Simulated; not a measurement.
Start from this file.

Space group P6_3mc (No. 186). a = 4.669 Å, b = 4.669 Å, c = 7.068 Å, α = 90.00°, β = 90.00°, γ = 120.00°
```
atom  site  symmetry       x       y       z
  Cd    2b       3m.  0.3333  0.6667  0.9910
  Te    2b       3m.  0.3333  0.6667  0.3840
```

> What crystal do these data define?

It has the composition CdTe. Its lattice is primitive hexagonal, its space group P6_3mc (No. 186). The structure is of the kind named wurtzite. Counting shared atoms by their share gives 2 Cd, 2 Te, or 4 atoms. Around each Cd lie four Te in a tetrahedral arrangement at 2.78 to 2.80 Å. Around each Te lie four Cd in a tetrahedral arrangement at 2.78 to 2.80 Å. The bonds build a three-dimensional framework.

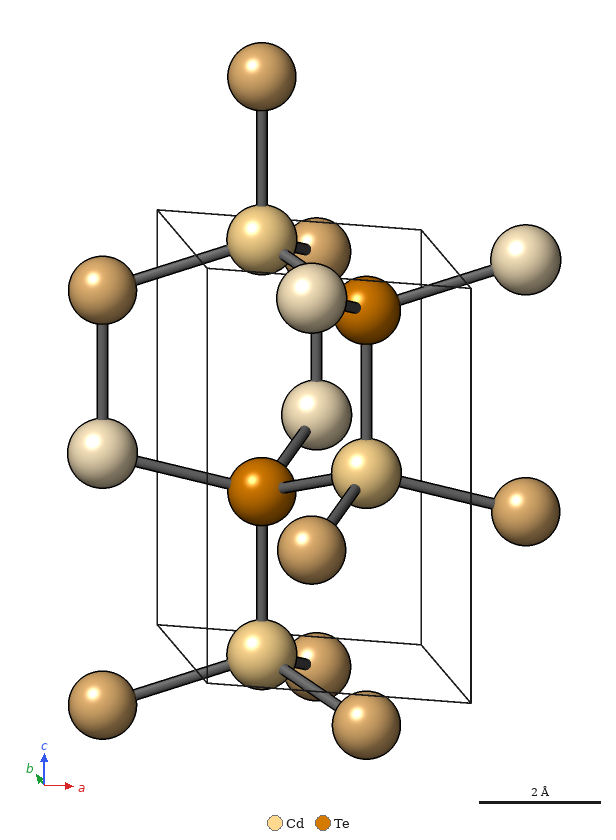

Structure drawing (ball-and-stick), viewed slightly off an axis. The parallelepiped is the conventional unit cell. Neighbours across the faces are drawn wherever a bond reaches them, in fainter colours.

The structure comes from a structure listed in the Materials Project. The cell was then strained or its atoms displaced on purpose. It was the input of a calculation with the program.

Timing: the run behind this (4 atoms in its input, 3 SCF iterations) took 8.1 s on one thread of AMD EPYC 9R45 (Zen 5), with a peak memory of 0.45 GiB. Command: `dft run input.yaml --threads 1 --pin off --max-ram 2560MiB --backend cpu --events-out ev --progress --plain --runs-dir out`. The host was shared, so the time is rough. The program was a development build.
